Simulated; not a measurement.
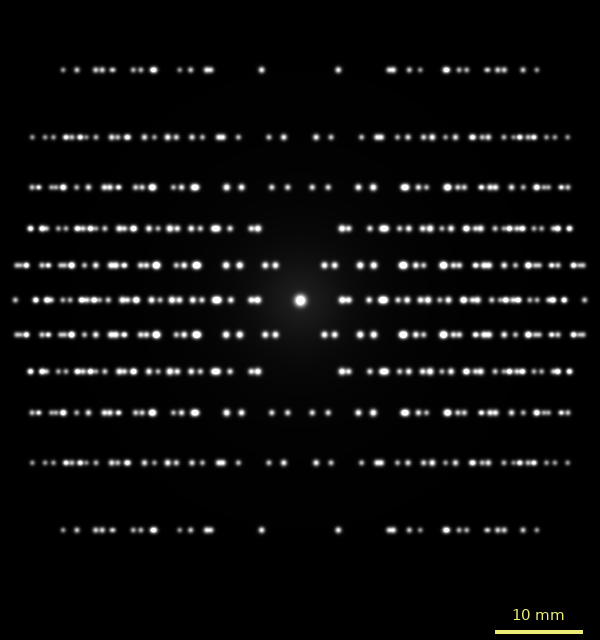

Simulated X-ray rotation photograph: Mo Kα radiation (λ = 0.7107 Å), cylindrical film of radius 30.0 mm unrolled, rotation axis vertical and normal to the beam, kinematic intensities without Lorentz or polarisation factors, the film spanning ±63° about the beam; spots down to d = 0.67 Å.

**Measure the layer lines and find the identity period along the axis.**

The first layer line lies 4.0 mm from the equator, so tan ν = 0.133, sin ν = 0.132 and the period is λ/sin ν = 5.37 Å. Further lines follow at 8.2, 13.0, 18.7, 26.5 mm.

The crystal is Cs, space group Fm-3m (No. 225), a = 7.596 Å. Structure: the geometry relaxed with DFT PBEsol, scalar-relativistic, plane waves, PAW.

**About which axis was it rotated?**

About [110] (or an equivalent direction), whose length in the conventional cell is 10.743 Å; the F centring shortens the period to 1/2 of it.

Run time: the PBEsol cell relaxation behind this took 13 s (wall time) on one thread (processor not recorded). The program was a development build.
